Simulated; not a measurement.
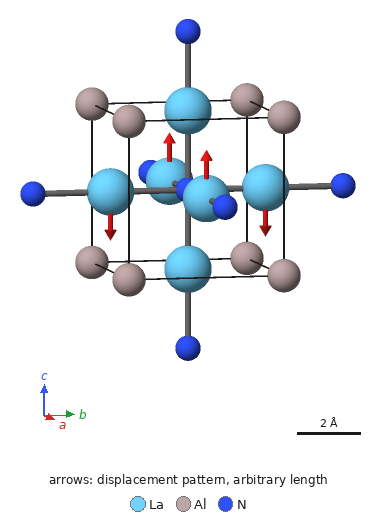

One vibrational mode of a crystal of La$_{3}$AlN at the zone centre. The red arrows give the relative displacements of the atoms. A ball-and-stick model of the cell of the calculation, seen slightly off an axis.

Computed with an electronic-structure code, DFT PBE, scalar-relativistic, plane waves, PAW. Settings: plane-wave cutoff 420 eV; k-point mesh 8 × 8 × 8; occupations fermi dirac; smearing width 0.15 eV; no spin polarisation.

The frequencies depend somewhat on the k-mesh and the smearing.

Give the symmetry, activity and frequency of this mode.

Answer. This is the T₂u mode (triply degenerate; one member of the set is drawn) at 76 cm⁻¹, the lowest optical level, silent by symmetry (neither infrared- nor Raman-active). The Al and N atoms stay at rest; atoms of one kind move against one another, with no net shift of their sublattice; the La–N bond lengths don't change to first order, so for these it is a bending, tilting or sliding motion.

The PBE phonon run behind this took 12 min of wall time on one thread of Intel Xeon at 2.5 GHz (Skylake/Cascade Lake), with a peak memory of 1.9 GiB. The host was shared, so the time is rough. The program was a development build.
